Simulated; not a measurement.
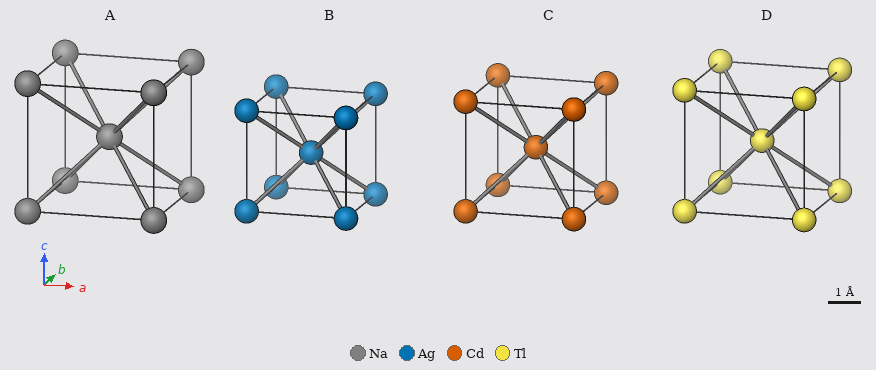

One structure type (space group Im-3m for the parent) with different elements on its sites, each relaxed in cell and atoms to zero pressure (within 0.1 GPa). A ball-and-stick model of the conventional cell (2 times the calculation's cell), seen from a free direction. Lengths and directions refer to the drawn axes.

Computed with an electronic-structure code, DFT PBE, scalar-relativistic, plane waves, PAW. Settings: plane-wave cutoff 420 eV; occupations gaussian; smearing width 0.1 eV; no spin polarisation. The k-mesh is chosen for each cell (14×14×14, 18×18×18, 16×16×16).

Question: Give the formulas, and rank the crystals by volume per atom, smallest first.

Answer: B = Ag (18.0 Å³), C = Cd (23.3 Å³), D = Tl (31.4 Å³), A = Na (36.9 Å³).

Question: Which have a band gap?

Answer: Na: metallic; Ag: metallic; Cd: metallic; Tl: metallic.

Time and hardware: 4 of the runs behind this (PBE cell relaxation) needed 4.4 to 9.6 s of wall time each, on one thread of various AMD EPYC and Arm Neoverse processors. The hosts were shared with other jobs. The program was a development build.
